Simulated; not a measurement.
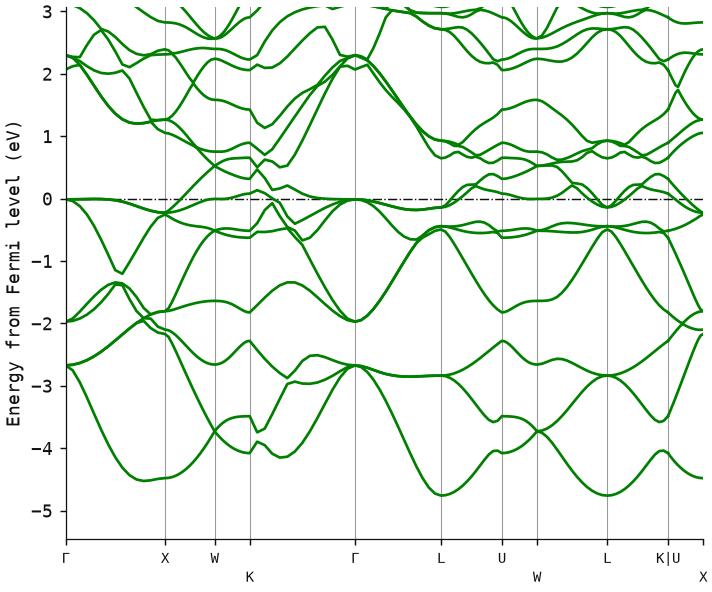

Band structure. Energies are counted from the Fermi level.

> What lattice type does the k path imply?

A face-centred cubic lattice: the path Γ–X–W–K–Γ–L–U–W–L–K|U–X runs through the special points of its Brillouin zone.

Input of the run:

```yaml
crystal:
  lattice:
    - [0.0, 3.144356, 3.144356]
    - [3.144356, 0.0, 3.144356]
    - [3.144356, 3.144356, 0.0]
  atoms:
    - { symbol: Ti, position: [0.0, 0.0, 0.0] }
    - { symbol: Ti, position: [0.25, 0.25, 0.25] }
    - { symbol: Ti, position: [0.75, 0.75, 0.75] }
    - { symbol: Si, position: [0.5, 0.5, 0.5] }
hamiltonian:
  xc: lda
  pseudopotentials: { kind: paw }
kpoints:
  mp_grid: { grid: [4, 4, 4] }
  band_path:
    path:
      - [[0.0, 0.0, 0.0], [0.5, 0.0, 0.5], [0.5, 0.25, 0.75], [0.375, 0.375, 0.75], [0.0, 0.0, 0.0], [0.5, 0.5, 0.5], [0.625, 0.25, 0.625], [0.5, 0.25, 0.75], [0.5, 0.5, 0.5], [0.375, 0.375, 0.75]]
      - [[0.625, 0.25, 0.625], [0.5, 0.0, 0.5]]
    npoints: 14
scf:
  occupations: { method: fermi_dirac, width: 0.05 }
  n_extra_bands: 10
output:
  forces: true
  stress: true
  eigenvalues: true
  fatbands: true
```

System: Ti3Si, space group Fm-3m (No. 225), 4 atoms in the primitive cell.

LDA, built-in PAW, no spin polarisation, no spin-orbit coupling, 4×4×4 k mesh, 420 eV cutoff, Fermi-Dirac smearing of 0.05 eV.

> Does this material conduct, going by its bands?

A metal: bands cross the Fermi level along this path.

The k mesh is coarse (spacing up to 0.43 Å⁻¹), so the values aren't converged. The PAW data sets were made with another functional. The cell is at −9 GPa in this functional. The cell comes from a database of computed structures, and whether it is the stable form of this composition wasn't checked. Bands are joined in order of energy, so crossings between the computed points show as kinks or gaps.

The LDA band structure behind this (4 atoms in its input) needed 2.4 s (wall time) on 2 threads of Intel Xeon 6975P-C (Granite Rapids), with a peak memory of 0.44 GiB. The command was `dft run input.yaml --threads 2 --pin off --max-ram 5632MiB --backend cpu --events-out ev --progress --plain --runs-dir out`. The host was shared with other jobs. The program was a development build.
